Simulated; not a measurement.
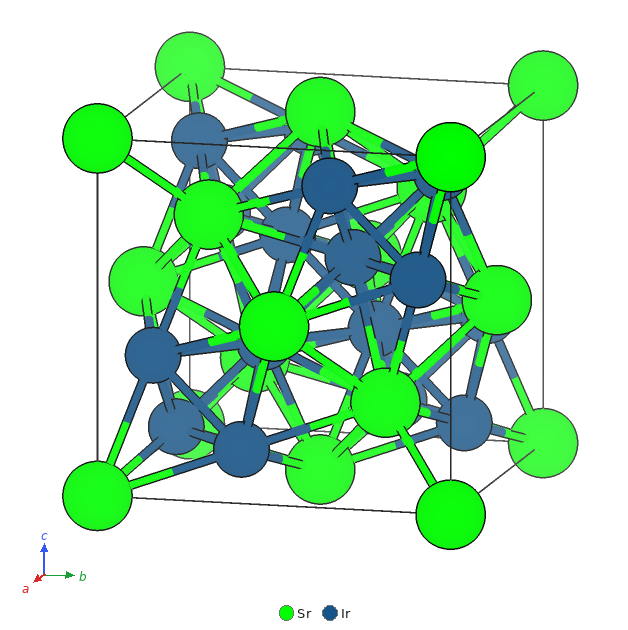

View slightly off an axis, drawn as a ball-and-stick model. The conventional unit cell is outlined; an atom on or near a face, edge or corner is repeated at each equivalent position.

SrIr$_{2}$, space group Fd-3m (No. 227), a = 7.51 Å, b = 7.51 Å, c = 7.51 Å, α = 90.00°, β = 90.00°, γ = 90.00°.

Setup: DFT PBE, scalar-relativistic, plane waves, PAW; cutoff 420 eV, k-points about 0.18 Å⁻¹ apart, Gaussian smearing of 0.1 eV, no spin polarisation.

What is the band gap, if any?

Answer. No gap: in this calculation bands cross the Fermi level.

How far is the cell from zero pressure?

Answer. The computed pressure is 17.5 GPa (compressed: it would expand).

The model was built from a structure based on an entry of the Crystallography Open Database. The cell was then strained or its atoms displaced on purpose. It went into a calculation with the program.

At this level of theory the cell isn't at rest (compressed, at 17 GPa), so its distances can differ from those at equilibrium, the more so the softer the solid.

Time and hardware: the PBE single point behind this (6 atoms in its input) took 3.1 s (wall time) on 2 threads of Arm Neoverse V2, with a peak memory of 0.44 GiB. The host was shared, so the time is rough. The program was a development build.
